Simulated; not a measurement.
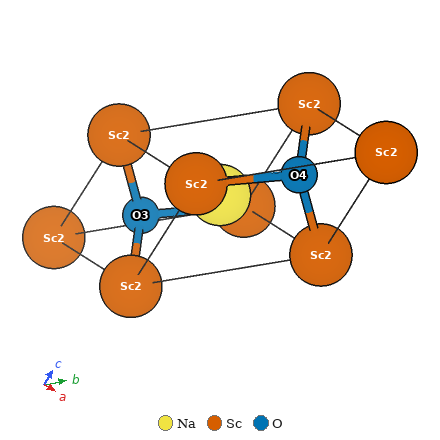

The system is NaScO2 (R-3m, No. 166; 4 atoms in the cell); the picture shows the reference structure. 
- The cell is strained homogeneously, by one strain along x and y and another along z, with fractional coordinates fixed (x along [1 0 0], z along [0 0 1] of the conventional cell).
- Coordinates scanned: (1) strain along x and y; (2) strain along z.
- The grid has 5 × 5 points. At 3 points there is no value.
- Points are written as (first, second).
- Energies: meV/atom, counted from the lowest grid point.
- The reference cell is the one listed in the database, not relaxed at this level.
- These are results of an electronic-structure code, DFT LDA, scalar-relativistic, plane waves, PAW, not measurements. Settings: cutoff 420 eV, k-mesh 9×9×9, gaussian smearing 0.05 eV, no spin polarisation.

Its coordinates:

```yaml
crystal:
  lattice:
    - [1.58300, 0.91395, 5.42333]
    - [-1.58300, 0.91395, 5.42333]
    - [0.00000, -1.82789, 5.42333]
  atoms:
    - { symbol: Na, position: [0.50000, 0.50000, 0.50000] }
    - { symbol: Sc, position: [0.00000, 0.00000, 0.00000] }
    - { symbol: O, position: [0.26200, 0.26200, 0.26200] }
    - { symbol: O, position: [0.73800, 0.73800, 0.73800] }
```

Range: strain along x and y from −3.0 to 3.0 %; strain along z from −3.0 to 3.0 %.

**What will the energy surface look like?**

The lowest grid point is at (−1.5 %, −3.0 %). It lies at the edge of the scanned range, so the true minimum may lie outside. The highest grid point, (3.0 %, 3.0 %), lies 128 meV/atom above the lowest. The gap on the k-mesh is 3.8 eV at the lowest point and runs from 3.5 to 3.9 eV over the map.

```csv
"strain along z ↓, strain along x and y →",−3.0,−1.5,0.0,1.5,3.0
3.0,33,40,59,89,128
1.5,19,–,42,–,108
0.0,9,13,28,55,92
−1.5,3,4,18,–,78
−3.0,1,0,12,35,68
```

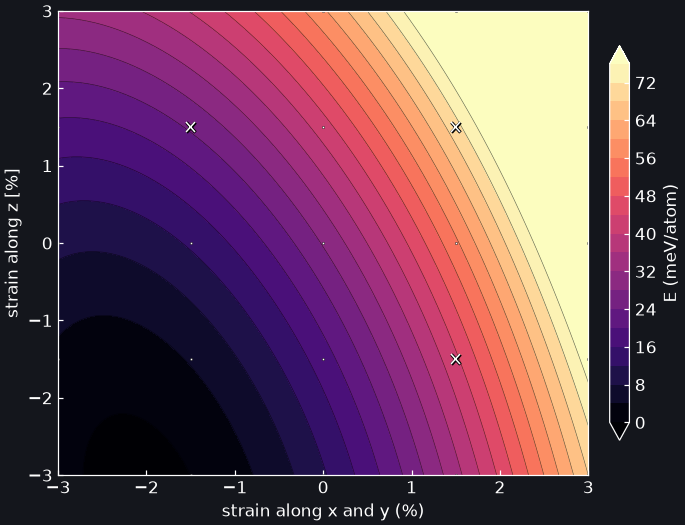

The picture shows filled contours, crosses at grid points without a value, dots at the grid points, one colour for all values above the top of the scale. Between grid points the surface is interpolated.
